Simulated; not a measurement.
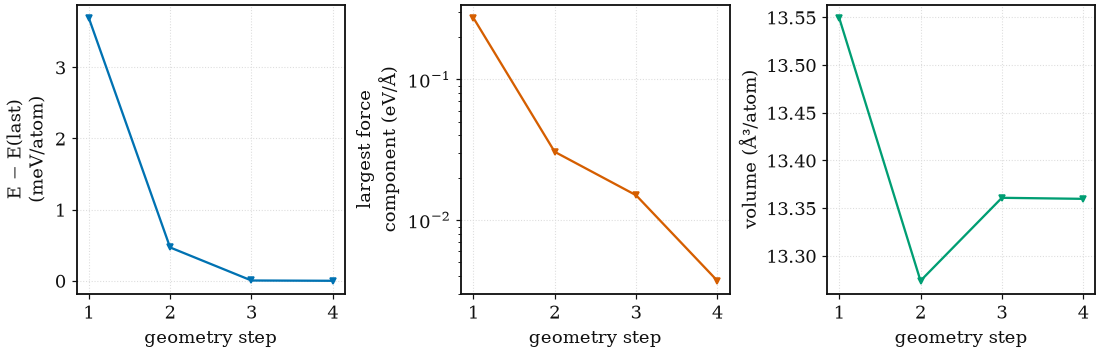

History of a geometry optimisation. Atoms and cell relax. A closing SCF on a freshly chosen basis isn't drawn.

```
crystal:
  lattice:
    - [-1.606, 1.606, 3.94]
    - [1.606, -1.606, 3.94]
    - [1.606, 1.606, -3.94]
  atoms:
    - { symbol: Si, position: [0.333, 0.333, 0.0], spin: -4.0 }
    - { symbol: Si, position: [0.667, 0.667, 0.0], spin: -4.0 }
    - { symbol: W, position: [0.0, 0.0, 0.0], spin: 1.0 }
basis:
  ecutwfc: 420
kpoints:
  mp_grid: { grid: [18, 18, 18] }
hamiltonian:
  xc: pbesol
scf:
  occupations: { method: gaussian, width: 0.1 }
  convergence: { dr2_threshold: 1.0e-09 }
output:
  forces: true
  eigenvalues: true
  stress: true
relax:
  adjacent_minimum: "off"
  f_tol: 0.005
  max_steps: 80
  cell: { stress_tol: 0.05 }
magnetization:
  spin_polarized: true
```

Command:
```bash
dft run input.yaml --threads 1 --pin off --max-ram 2560MiB --backend cpu --events-out ev --progress --plain --runs-dir out
```

How did it end, and what did it gain?

The optimisation met its thresholds at geometry 4, counting the start as the first. The energy fell by about 3.7 meV/atom from the first step to the last. The largest force component goes from about 0.27 eV/Å at the start to 4 × 10⁻³ eV/Å at the end.

Was the starting cell too large or too small?

The volume shrinks from 13.55 to 13.36 Å³ per atom (−1.4 %), overshooting to 13.27 at step 2. The start was expanded.
